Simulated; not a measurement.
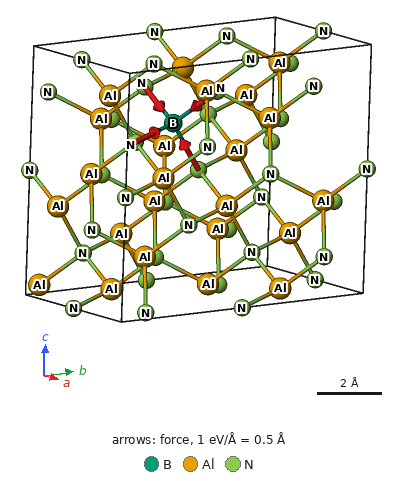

Starting geometry of a defect cell of composition Al23BN24 with the computed forces as red arrows. Style: ball-and-stick. Shown: the cell of the calculation (origin shifted), slightly off an axis.

Case: B on a Al site (b), charge +0, atoms relaxed at the host's cell.

Method: DFT PBE, scalar-relativistic, plane waves, PAW. Settings: plane-wave cutoff 420 eV; k-point mesh 2 × 2 × 2; occupations gaussian; smearing width 0.01 eV; mesh shifted by (0.5, 0.5, 0.5); no spin polarisation; atoms relaxed in a fixed cell; force threshold 0.025 eV/Å; at most 45 steps.

> Is this structure relaxed? If not, where do the atoms go?

It isn't relaxed: the largest force vector, on N atoms, is 2.67 eV/Å. The atoms end up moving mostly along the starting forces (cosine between the two patterns 0.93). The largest moves, 0.23 Å, are those of N atoms. By element the largest moves are N 0.23 Å, Al 0.06 Å, B 0.04 Å. The lattice vectors keep their values. Among the contacts that change: B–N 1.915 → 1.675 Å, B–N 1.902 → 1.688 Å, Al–N 1.902 → 1.955 Å, Al–N 1.902 → 1.934 Å. Bond angles that change, for instance: Al–N–Al 108.2° → 102.2°, B–N–Al 108.2° → 114.1°, Al–N–Al 110.7° → 105.2°. Over 5 geometry steps the energy falls by 1.451 eV per cell of the calculation. The largest force component goes from 2.5 to 0.009 eV/Å.

Limits of the set-up: the periodic images lie only 8.0 Å apart, so the values are limited by the cell's size.

Cost: a run of the PBE relaxation behind this (48 atoms in its input) needed 48 s on 4 threads of Arm Neoverse V2, with a peak memory of 1 GiB. Launch command: `dft run input.yaml --threads 4 --pin off --max-ram 6144MiB --backend cpu --events-out ev --progress --plain --runs-dir out`. The machine was shared, so the time is rough. The program was a development build.
